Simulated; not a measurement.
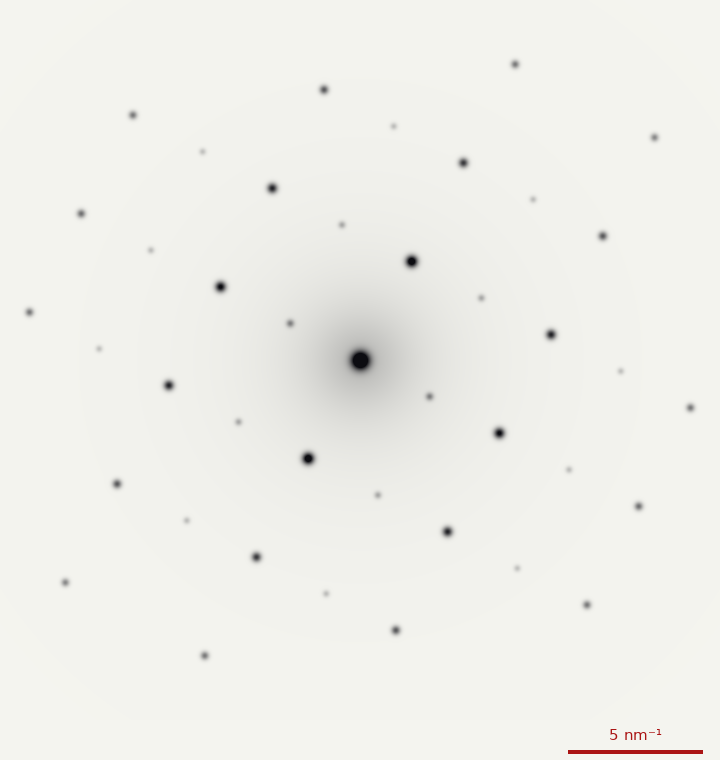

Simulated selected-area electron diffraction pattern (200 kV, kinematic approximation, thin crystal, B = 0.8 Å² for all atoms).

Phase: HoRh, space group Pm-3m (No. 221), a = 3.39 Å. Structure: the input geometry of an electronic-structure calculation (not necessarily at equilibrium).

### Which low-index zone axis gives this pattern?

The spots form a rectangular net whose two shortest vectors correspond to d = 3.39 Å and 2.40 Å, 90.0° apart. They index as 0 0 1 and 1 -1 0, so the zone axis is [110] (or an equivalent direction of <110>).

The calculation behind this (2 atoms in its input) needed 4.3 s on 2 threads (processor not recorded). The program was a development build.
